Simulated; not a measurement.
**Run report: MoP, phonon calculation**

MoP (P-6m2, 2 atoms in the cell), computed with DFT PBE, scalar-relativistic, plane waves, PAW, no spin polarisation.

The structure derives from an entry of the Crystallography Open Database. It belongs to a series of runs on one base structure; here: zone-centre phonons at 25 GPa.

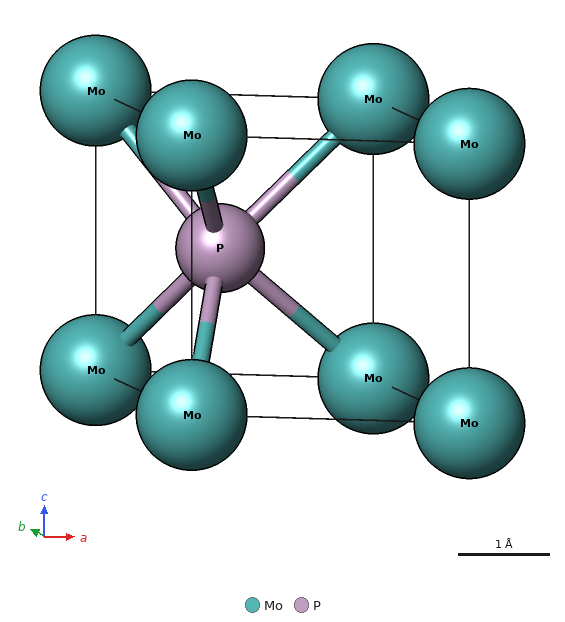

*The structure (ball-and-stick view of the cell of the calculation, seen slightly off an axis).*

**Input file**
```yaml
crystal:
  lattice:
    - [3.121131688, 0.0, 0.0]
    - [-1.560565844, 2.7029793304, 0.0]
    - [0.0, 0.0, 3.1367609133]
  atoms:
    - { symbol: Mo, position: [0.0, 0.0, 0.0] }
    - { symbol: P, position: [0.3333333333, 0.6666666667, 0.5] }
basis:
  ecutwfc: 420
kpoints:
  mp_grid: { grid: [18, 18, 14] }
hamiltonian:
  xc: pbe
scf:
  occupations: { method: fermi_dirac, width: 0.15 }
output:
  eigenvalues: true
phonons:
  method: dfpt
  eigenvectors: true
```

Launched with:
```bash
dft run input.yaml --threads 1 --pin off --max-ram 3072MiB --backend cpu --events-out ev --progress --plain --runs-dir out
```

**Log**
```
zone centre: on kpoints.mp_grid the ground state, and the responses unless they are solved on pairs of k-points, stand on 728 of the mesh's 4536 k-points, reduced under 4 symmetry operations, with k and −k counted as one. Each operation leaves every solved displacement unchanged or reverses it
Engine: dft, aarch64-unknown-linux-gnu
Pseudopotentials: kind: paw
Pseudopotential: Mo, paw, valence charge 14, recommended cutoff 420 eV (normal), Mo.paw
Pseudopotential: P, paw, valence charge 5, recommended cutoff 420 eV (normal), P.paw
Functional definition: PBE
  parameter kappa = 0.804
  parameter beta = 0.06672455060314922
  exchange = pbe_x(kappa = kappa, mu = beta*pi^2/3)
  correlation = pbe_c(beta = beta)
Crystal: 2 atoms, lattice volume = 26.463 Å³
Basis set: ecut = 420 eV, 527 PW (Γ), exchange–correlation on 48×48×48 points (8 copies of the dense FFT grid, shifted against one another)
Bands: 14, of which v1, the nominal top of the filled ones, is band 10 counted from 1 (9 counted from 0)
Symmetry: 12 space group operations
k-points: 728 of 4536 (irreducible under 4 space group operations, time reversal used)
Non-local potential: Mo, projectors of the file, l = 0: 3, l = 1: 2, l = 2: 2, l = 3: 1
Non-local potential: P, projectors of the file, l = 0: 2, l = 1: 2, l = 2: 2
PAW form: soft (Blöchl's): semilocal exchange-correlation on the pseudo side does not see the compensation charge
PAW one-centre angular grid: Mo, 590 points (default); XC on 64 Gauss nodes
PAW one-centre angular grid: P, 110 points (default); XC on 64 Gauss nodes
Initial density: superposition of atomic densities (neutral atoms: chi_scale 0, normalization atom), corrected by the library's trained network
Initial wavefunctions: pseudopotential atomic-orbital guess
Functional: x = pbe(κ = 0.804, μ = 0.2195149727645171), c = pbe(β = 0.06672455060314922)
SCF iter   1: F=—  HF=-5712.906590 eV  |F-HF|=—  |Δ(HF+E_count)|=         —  Δρ=7.11e-3  dr2=4.64e-3  ethr=1.77e-3  ⟨swp⟩=5.0  Hψ=59528  notcnv=0
preconditioner: auto → none  [metal: Δε(μ)=0.013 eV  Ē_g=9.435 eV  σ=0.150 eV  W_gap=0.02  n_scr=8 (ndim 8)  ℏωp=23.9 eV  f_vac=0.000  D(μ)=0.70/eV (n_scr^D=2)  sad-step TF]
SCF iter   2: F=—  HF=-5712.907759 eV  |F-HF|=—  |Δ(HF+E_count)|=   1.17e-3  Δρ=4.24e-3  dr2=2.00e-3  ethr=2.44e-5  ⟨swp⟩=1.0  Hψ=16035  notcnv=0
SCF iter   3: F=—  HF=-5712.908411 eV  |F-HF|=—  |Δ(HF+E_count)|=   6.52e-4  Δρ=3.94e-4  dr2=3.13e-5  ethr=1.05e-5  ⟨swp⟩=2.5  Hψ=15199  notcnv=0
SCF iter   4: F=—  HF=-5712.908405 eV  |F-HF|=—  |Δ(HF+E_count)|=   5.76e-6  Δρ=8.93e-5  dr2=7.83e-7  ethr=1.65e-7  ⟨swp⟩=2.7  Hψ=17317  notcnv=0
SCF iter   5: F=—  HF=-5712.908405 eV  |F-HF|=—  |Δ(HF+E_count)|=   5.34e-7  Δρ=1.12e-5  dr2=2.01e-8  ethr=4.12e-9  ⟨swp⟩=2.1  Hψ=16820  notcnv=0
SCF iter   6: F=—  HF=-5712.908405 eV  |F-HF|=—  |Δ(HF+E_count)|=   2.80e-9  Δρ=2.53e-6  dr2=1.59e-9  ethr=1.06e-10  ⟨swp⟩=2.5  Hψ=14069  notcnv=0
SCF iter   7: F=—  HF=-5712.908405 eV  |F-HF|=—  |Δ(HF+E_count)|=  2.86e-10  Δρ=5.28e-7  dr2=6.57e-11  ethr=8.35e-12  ⟨swp⟩=2.6  Hψ=15637  notcnv=0
SCF iter   8: F=-5712.908405 eV  HF=-5712.908405 eV  |F-HF|=1.82e-12  |Δ(HF+E_count)|=  1.46e-11  Δρ=5.41e-8  dr2=5.75e-13  ethr=1.00e-12  ⟨swp⟩=6.0  Hψ=42372  notcnv=0
SCF 1 converged in 8 iterations: F = -5712.908405 eV  dr2 = 5.75e-13
  greatest PAW one-centre occupation: 0.998 electrons in one spin orbital (limit 2), on the Mo atom at site 0 (counted from 0), in its partial waves of l = 0
DFPT response loops at Γ: preconditioner auto → Kerker (q_TF=auto, 2.582 Å⁻¹) (partly filled bands, converged f_vac=0.000); β = 1.00, the filter's whole step (`scf.mixing.beta` (0.50) is not read by the response loops under this deck's `scf.mixing.preconditioner`; to damp them name `kerker` or `kerker_dos`, under which they read `scf.mixing.beta`, and type it under 1.00, their step now; both keys bind the ground state too); Broyden in place of MSR1
SCF converged after 8 iterations
Free energy (F): -5712.908405 eV
Harris-Foulkes:  -5712.908405 eV  (|F-HF|=1.82e-12)
Internal energy: -5712.856716 eV  (E = F + TS)
E sigma→0 (E₀):  -5712.882561 eV
Entropy (-TS):   -0.051689 eV (-25.845 meV/atom)
Fermi energy:    19.038036 eV
--- Per-component energies (eV) ---
  E_band       = -32.312769
  E_kinetic    = 523.728705
  E_local      = -965.001682  (includes V_loc(G=0)·N_el)
  E_nonlocal   = 177.134249
  E_hartree    = 340.168091
  E_xc         = -249.730743
  E_vxc        = -296.186049  (∫ρ·V_xc dr)
  E_paw        = -3771.337966  (= ΣΔE_a)
  E_vpaw       = -152.324223  (= ΣTr[D̂ρ^β])
  E_aug_tail   = 0.000040  (compensation charges beyond the density's cutoff)
  E_ewald      = -1767.817409
  E_smearing   = -0.051689  (= −TS)
  E_closure    = 0.000000  (closes the sum)
  Σ components = -5712.908405   (vs F -5712.908405, Δ=0.00e0)
--- Band table (eV; the first three rows and the last of 728) ---
  k-point 0: bands = ["-42.1221", "-16.3210", "-16.0401", "-16.0401", "4.5106", "14.3053", "15.5135", "15.5135", "18.2181", "19.3123", "19.3123", "23.5434", "23.5434", "24.8912"]
  k-point 1: bands = ["-42.1208", "-16.3400", "-16.0385", "-16.0385", "4.6026", "14.2183", "15.5548", "15.5548", "18.1750", "19.0756", "19.0756", "23.7491", "23.7491", "24.9532"]
  k-point 2: bands = ["-42.1172", "-16.3932", "-16.0341", "-16.0341", "4.8715", "13.9108", "15.6735", "15.6735", "18.1655", "18.5371", "18.5371", "24.0375", "24.0375", "25.1352"]
  k-point 727: bands = ["-42.0469", "-16.5814", "-16.3821", "-16.1983", "7.6338", "12.2709", "12.8099", "15.4532", "16.9823", "20.9402", "21.4691", "22.5443", "24.9500", "25.4023"]
--- Phonons (Γ-DFPT): 4 representative perturbations + reference, on 728 of 4536 k-points (Σ response iterations 12) ---
  k mesh reduced under 4 symmetry operations, with k and −k counted as one. Each operation leaves every solved displacement unchanged or reverses it
  ASR residual: 1.094e-3 → 0.000e0 eV/Å²; symmetrization residual: 4.356e-6 eV/Å²
  ASR residual per site (eV/Å²): 1.09e-3 2.23e-5
  Γ frequencies (cm⁻¹): 0.00 0.00 0.00 448.42 448.42 465.31
  non-analytic LO–TO correction: not included (Born effective charges unavailable; polar crystals: no LO–TO splitting at Γ)
```

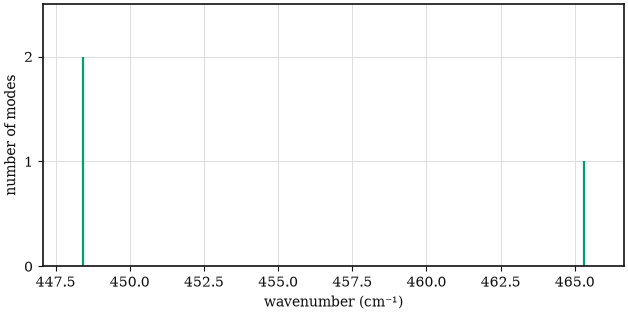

*Optical phonons at the zone centre (no LO–TO term); neighbouring modes closer than 3 cm⁻¹ are counted in one stick.*

3 modes from 448 to 465 cm⁻¹, none imaginary.

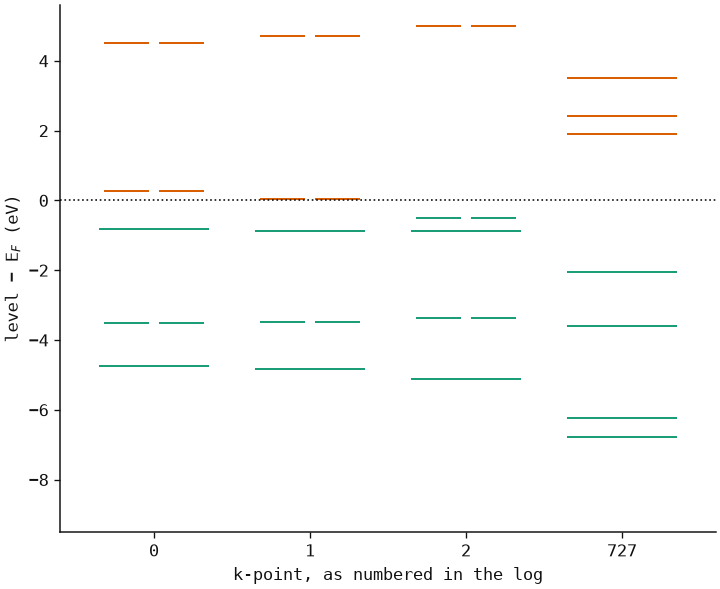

*Kohn–Sham levels near the Fermi level (dotted) at the few k-points that the log prints; levels within 0.02 eV of each other stand side by side.*

The system is metallic on the full mesh.

**Key numbers**

| quantity | value |
| --- | --- |
| outcome | converged |
| space group (tolerance 0.01 Å) | P-6m2 (187) |
| electrons treated | 19 |
| free energy | −5712.9084 eV |
| Fermi energy | 19.038 eV |
| gap on the k-point mesh | none (metallic) |
| hardware | 1 thread of Arm Neoverse V2, 112 GiB of memory available, shared host |
| wall time | 1.8 min |
| peak memory | 1 GiB |

Results are sensitive to the k-point mesh.
